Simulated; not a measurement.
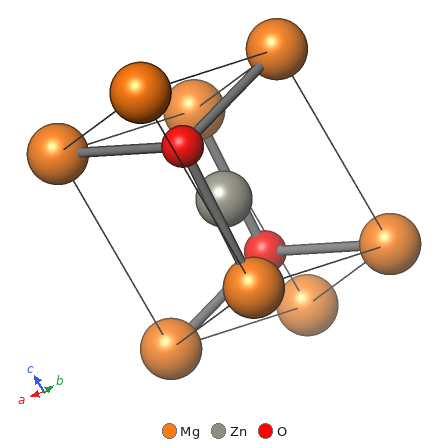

System: MgZnO₂, space group R-3m (No. 166). The picture shows the cell.

Input file:
```
crystal:
  lattice:
    - [1.5028662887, 0.8676802563, 4.8697978965]
    - [-1.5028662887, 0.8676802563, 4.8697978965]
    - [0.0, -1.7353605127, 4.8697978965]
  atoms:
    - { symbol: Mg, position: [0.0, 0.0, 0.0] }
    - { symbol: Zn, position: [0.5, 0.5, 0.5] }
    - { symbol: O, position: [0.2520772224, 0.2520772224, 0.2520772224] }
    - { symbol: O, position: [0.7479227776, 0.7479227776, 0.7479227776] }
kpoints:
  mp_grid: { grid: [8, 8, 8] }
hamiltonian:
  xc: pbesol
scf:
  occupations: { method: fixed }
phonons:
  method: dfpt
  dielectric: true
  qpoints: [[0, 0, 0]]
  rigid_motions: translations
```

Launched with:
```bash
dft run input.yaml --threads 2 --pin off --max-ram 2211MiB --backend cpu --events-out ev --progress --plain --runs-dir out
```

Computed with an electronic-structure code: Born effective charges by linear response at the zone centre, in units of the proton charge, Cartesian axes of the given cell; DFT, PBEsol, plane waves, PAW. Level: PBEsol, no spin polarisation.

| setting | value |
| --- | --- |
| periodic directions | 3 |
| potentials | PAW |
| wave cutoff | 420 eV |
| k mesh | 8×8×8 |

Predict the mean Born effective charge of each atom. The cases: Mg; Zn; O 1; O 2.

The largest in size is that of Zn, 2.23 e, and the charges add up to 0.00 e. Zn is the most anisotropic: its diagonal components run from 1.96 to 2.37 e. The Born charge xx, in e, is 2.019 for Mg, 2.367 for Zn, −2.193 for O 1 and −2.193 for O 2. The Born charge zz, in e, is 2.344 for Mg, 1.960 for Zn, −2.152 for O 1 and −2.152 for O 2.

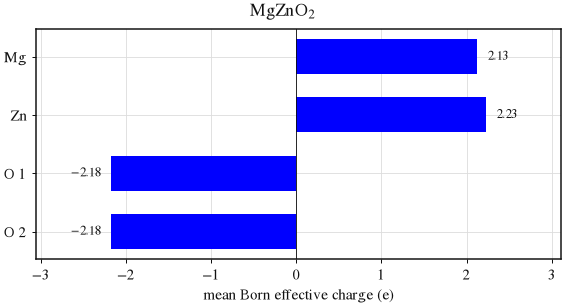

The PBEsol phonon run behind this needed 38 s of wall time on 2 threads of AMD EPYC 9R45 (Zen 5), with a peak memory of 0.92 GiB. The host was shared, so the time is rough. The program was a development build.
